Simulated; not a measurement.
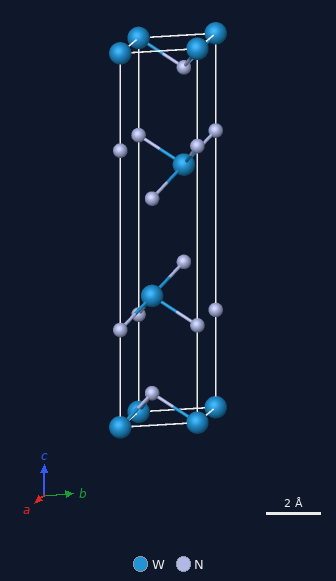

Lattice vibrations of a crystal of WN₂, at the zone centre. The picture is a ball-and-stick view of the conventional cell (3 times the calculation's cell), seen slightly off an axis. Lengths and directions refer to the drawn axes.

Method: DFT PBE+D3(BJ), scalar-relativistic, plane waves, PAW. Set-up: plane-wave cutoff 420 eV; k-point mesh 12 × 12 × 12; occupations gaussian; smearing width 0.01 eV; no spin polarisation.

Frequencies are those without the non-analytic (LO–TO) term.

### Which optical modes does it have, at what frequencies, and is it stable there?

The calculation's cell holds 3 atoms, so there are 6 optical modes, in 4 levels. The optical modes span E_u + A₂u + E_g + A₁g. One level is unstable (imaginary frequency).

| level | symmetry | frequency (cm⁻¹) | activity |
| --- | --- | --- | --- |
| 1 | E_u | 338i | infrared-active |
| 2 | A₂u | 474 | infrared-active |
| 3 | E_g | 614 | Raman-active |
| 4 | A₁g | 673 | Raman-active |

The modes drawn as arrows (one member of each degenerate set):

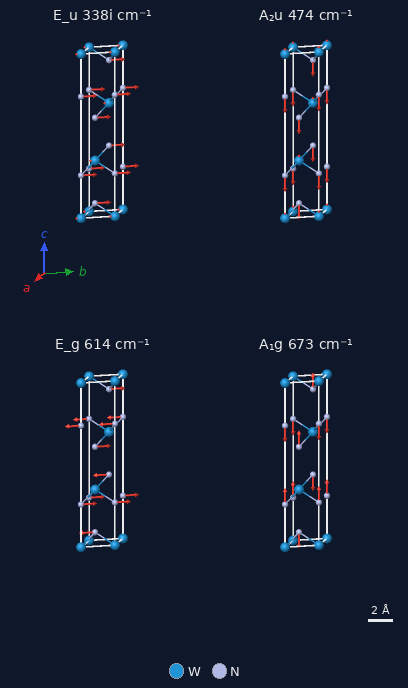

Cost: a run of the PBE+D3(BJ) phonon calculation behind this took 2.9 min of wall time on one thread of Intel Xeon Platinum 8259CL (Skylake/Cascade Lake), with a peak memory of 1.1 GiB. The host was shared, so the time is rough. The program was a development build.
